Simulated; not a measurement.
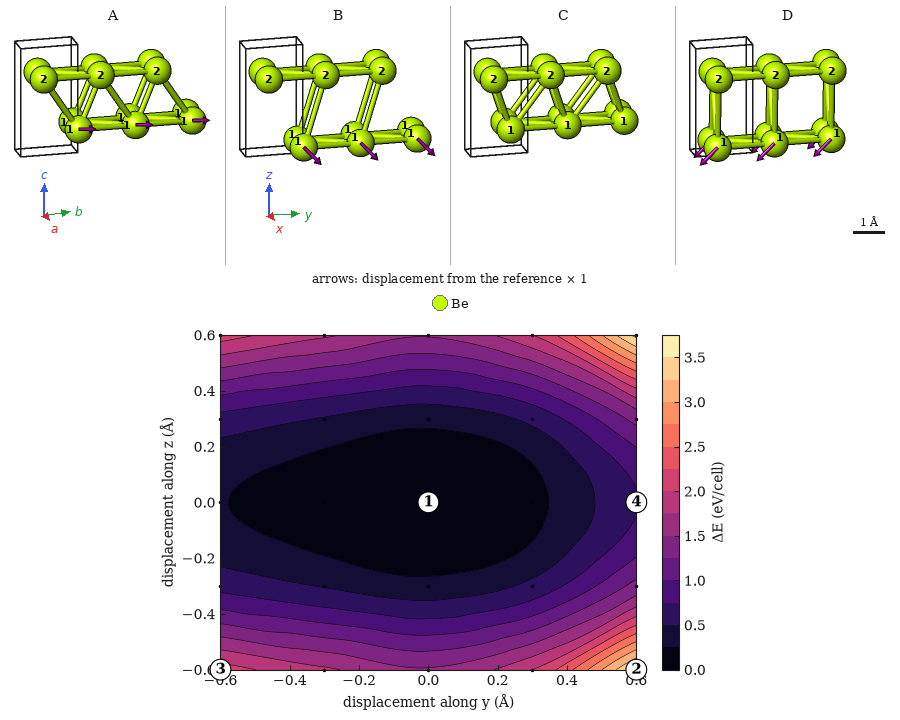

Energy scan for solid Be (P6_3/mmc), in which Be1 (one in each cell of 2 atoms) is moved over the plane of the Cartesian directions y and z, all else fixed. The map is interpolated between the computed points (dots). The frames are shuffled; each belongs to one numbered point. A ball-and-stick model of the cell of the calculation, repeated 2 × 3 × 1 with one cell outlined, seen nearly along the normal of the scanned plane. Purple arrows: displacements from the reference.

Level of theory: DFT PBE, scalar-relativistic, plane waves, PAW. Set-up: plane-wave cutoff 420 eV; k-point mesh 24 × 24 × 14; occupations gaussian; smearing width 0.15 eV; no spin polarisation. Energies (free energies at the smearing named) are counted from the cell as listed in its source, which wasn't relaxed.

Which frame belongs to which numbered point?

Answer. Point 1 is frame C, at (0.00, 0.00) and 0.00 eV/cell; 2 is frame B, at (0.60, −0.60) and 3.58 eV/cell; 3 is frame D, at (−0.60, −0.60) and 2.12 eV/cell; 4 is frame A, at (0.60, 0.00) and 0.73 eV/cell. In pairs of (displacement along y (Å); displacement along z (Å)): the lowest computed point lies at (0.00, 0.00) (0.00 eV/cell), the highest at (0.60, −0.60), (0.60, 0.60) (3.58 eV/cell).  Over the ranges scanned the energy rises more along the second axis, the displacement along z.

Run times: 14 of the runs behind this (PBE single point; inputs of 2 atoms) took 3.4 to 23 s of wall time each (median 14 s), on one thread of Arm Neoverse V1. Launch command: `dft run input.yaml --threads 1 --pin off --max-ram 2560MiB --backend cpu --events-out ev --progress --plain --runs-dir out`. The hosts were shared, so the times are rough. The program was a development build.
